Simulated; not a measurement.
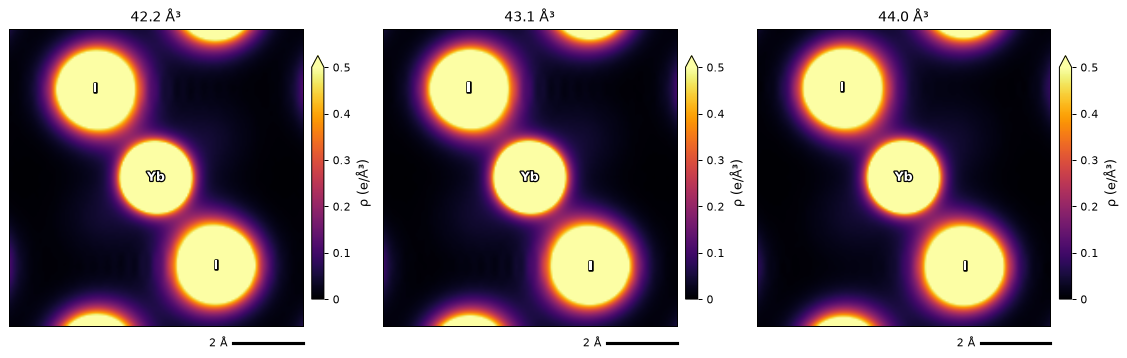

YbI2. The valence charge density (pseudo) of cells scaled evenly to different volumes (given per atom above each panel), on the (110) plane of each (indices in the axes of the cell below), at one length scale and on one colour scale.

A structure from a database of computed crystals, not necessarily the ambient phase; no Hubbard U on the f states and no spin–orbit coupling; the program warned that a starting moment wasn't kept; spin-polarised, but the moments vanished.

All numbers below come from Kohn-Sham DFT of a periodic cell, LDA, built-in PAW.

Core electrons are frozen (PAW), and the valence fields are smoothed inside the atomic spheres.

The largest cell:

```cif
data_structure
_symmetry_space_group_name_H-M 'P 1'
_symmetry_Int_Tables_number 1
_cell_length_a 4.5255
_cell_length_b 4.5255
_cell_length_c 7.7480
_cell_angle_alpha 90.000
_cell_angle_beta 90.000
_cell_angle_gamma 120.000
_cell_volume 137.42
loop_
_atom_site_label
_atom_site_type_symbol
_atom_site_fract_x
_atom_site_fract_y
_atom_site_fract_z
_atom_site_occupancy
Yb1 Yb 0.00000 0.00000 0.00000 1
I1 I 0.66667 0.33333 0.23088 1
I2 I 0.33333 0.66667 0.76912 1
```

| volume (Å³/atom) | Yb–I contact in the plane (Å) | ρ at its midpoint (e/Å³) | pressure (GPa) | gap on the mesh (eV) | 
| --- | --- | --- | --- | --- |
| 42.21 | 3.081 | 0.226 | −1.2 | 0.82 | 
| 43.11 | 3.103 | 0.219 | −1.7 | 0.86 | 
| 44.01 | 3.125 | 0.212 | −2.1 | 0.89 | 
| 44.91 | 3.146 | ? | ? | ? | 
| 45.81 | 3.166 | 0.199 | −2.7 | 0.93 | 

> Estimate the missing row, and compare with the calculation.

Over the known rows ln ρ falls by 1.50 per Å of Yb–I distance (a least-squares line), which gives 0.205 e/Å³ at 3.146 Å; the calculation gives 0.205 e/Å³. For the pressure, a straight line in volume between the neighbouring rows gives −2.4 GPa; the calculation gives −2.4. For the gap on the mesh, a straight line in volume between the neighbouring rows gives 0.91 eV; the calculation gives 0.92.

Time and hardware: 5 timed runs behind this (LDA single point; inputs of 3 atoms) took 13 to 18 s of wall time each (median 15 s), on 2 threads of Intel Xeon at 2.7 GHz. Launch command: `dft run input.yaml --threads 2 --pin off --max-ram 5632MiB --backend cpu --events-out ev --progress --plain --runs-dir out`. The hosts were shared, so the times are rough. The program was a development build.
